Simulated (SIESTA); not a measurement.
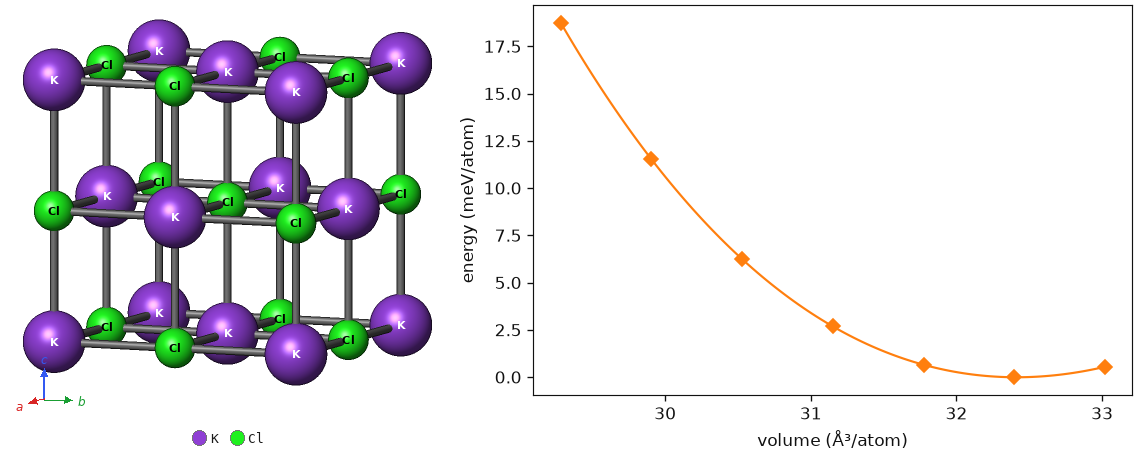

The plot gives the computed energy against volume for KCl, space group Fm-3m (No. 225). The conventional cell is drawn beside the plot.

The given structure:
```
CELL_PARAMETERS angstrom
0.00000 3.14647 3.14647
3.14647 0.00000 3.14647
3.14647 3.14647 0.00000
ATOMIC_POSITIONS crystal
K 0.00000 0.00000 0.00000
Cl 0.50000 0.50000 0.50000
```

Calculation (SIESTA 5.4.2): DFT in numerical atomic orbitals with pseudopotentials, no spin polarisation; energies at scaled volumes of the given cell, shape and fractions fixed, counted from the fit's minimum, third-order Birch-Murnaghan fit. Level: PBE.

- k mesh: 7×7×7
- occupations: Fermi–Dirac
- smearing width: 0.05 eV
- potentials: PseudoDojo 0.4 standard, converted to PSML, two zetas on semicore shells
- program settings: basis DZP, mesh cutoff 800 Ry

From this curve and the settings, what does the calculation give for the pressure at the same points?

The pressure falls from 2.12 GPa at volume 29.28 Å³/atom to −0.28 GPa at 33.02 Å³/atom, and changes sign near 32.42 Å³/atom.

```csv
volume (Å³/atom),pressure (GPa)
29.28,2.12
29.90,1.60
30.53,1.12
31.15,0.72
31.77,0.33
32.40,0.01
33.02,-0.28
```

Note: mulliken charges mean little with such far-reaching orbitals.

Timing: a run of the PBE equation of state behind this (2 atoms in its input) took 3.3 min (wall time) on one thread of Intel Xeon Platinum 8488C (Sapphire Rapids). The host was shared, so the time is rough.
